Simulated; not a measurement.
System: HgSe, space group F-43m (No. 216).

Starting cell:
```
CELL_PARAMETERS angstrom
0.00000 3.06698 3.06698
3.06698 0.00000 3.06698
3.06698 3.06698 0.00000
ATOMIC_POSITIONS crystal
Hg 0.00000 0.00000 0.00000
Se 0.25000 0.25000 0.25000
```

Calculation: elastic stress-strain coefficients at zero temperature from small strains of the given cell, Voigt order xx yy zz yz xz xy, Cartesian axes of the cell vectors; plane waves with PAW datasets, Γ-centred k mesh. Level: PBEsol, no spin polarisation.

```
         setting        value
     wave cutoff       420 eV
          k mesh     12×12×12
     occupations  Fermi–Dirac
  smearing width      0.15 eV
            ions      relaxed
strain amplitude        0.005
```

Predict the sound velocities against the direction of travel in the xy and xz planes, from the elastic constants and the density.

Along x the longitudinal wave runs at 2.76 km/s and the transverse ones at 1.66 and 1.66 km/s, the same along y and z; along x + y they run at 3.07, 1.66 and 0.97 km/s (density 8.05 g/cm³). Over all directions E runs from 21 to 58 GPa, a ratio of 2.7, a strong anisotropy. E is 21 GPa along x, y and z alike, and 58 GPa along the body diagonal x + y + z. The Hill averages are K = 51 GPa and G = 14 GPa, Poisson's ratio 0.37; K/G = 3.59.

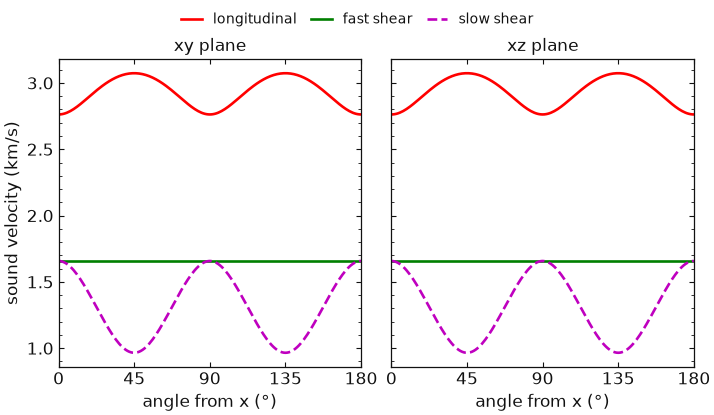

Caveats: metal sensitive to the k mesh.

Run time: the PBEsol elastic-constant run behind this (2 atoms in its input) needed 4.9 min of wall time on one thread of Intel Xeon Platinum 8375C (Ice Lake), with a peak memory of 0.72 GiB. Command: `dft run input.yaml --threads 1 --pin off --max-ram 4096MiB --backend cpu --events-out ev --progress --plain --runs-dir out`. The host was shared with other jobs. The program was a development build.
